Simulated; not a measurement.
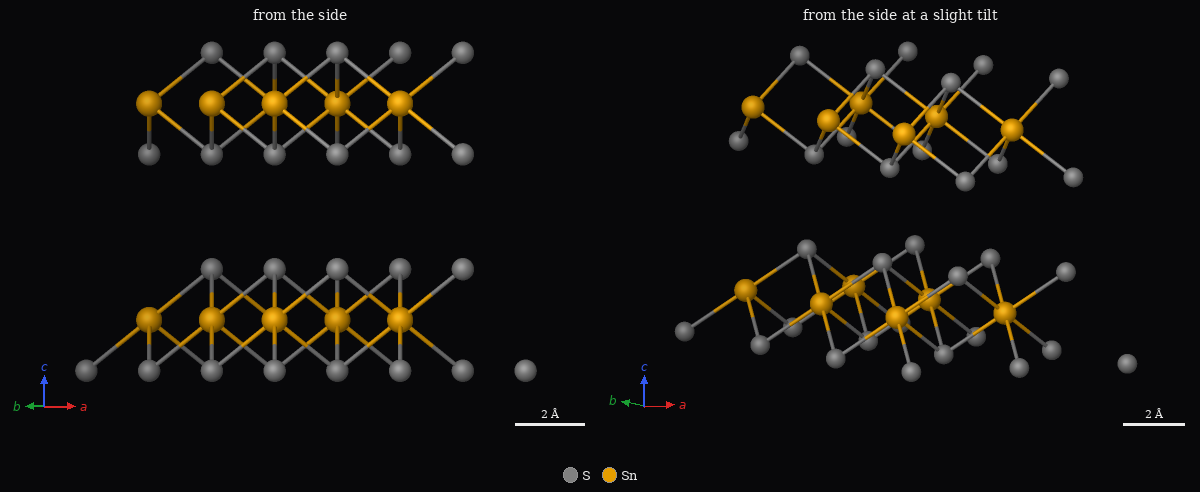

A ball-and-stick picture of a periodic slab, seen from the side and from the side at a slight tilt. The surface normal points up in side views; the vacuum is left out. 2×3 cells are drawn in the plane, with atoms at the edges repeated.

The cell holds 2 Sn, 4 S.

Q: Which species face the vacuum on either side?

A: The top face ends in S, the bottom face in S. The two faces are alike.

Q: What is the thickness of the slab?

A: About 9 Å from the lowest to the highest atom.

Q: Name the atomic layers in order from the top face down.

A: Six planes: S / Sn / S / S / Sn / S.

Provenance: a structure based on an entry of the Materials Project, from which a slab or single sheet was cut. The atoms were relaxed in a fixed cell with DFT PBE+D3(BJ), scalar-relativistic, plane waves, PAW.

Run time: the PBE+D3(BJ) relaxation behind this (6 atoms in its input) took 4.2 min (wall time) on 2 threads of Arm Neoverse V1, with a peak memory of 1 GiB. The host was shared, so the time is rough. The program was a development build.
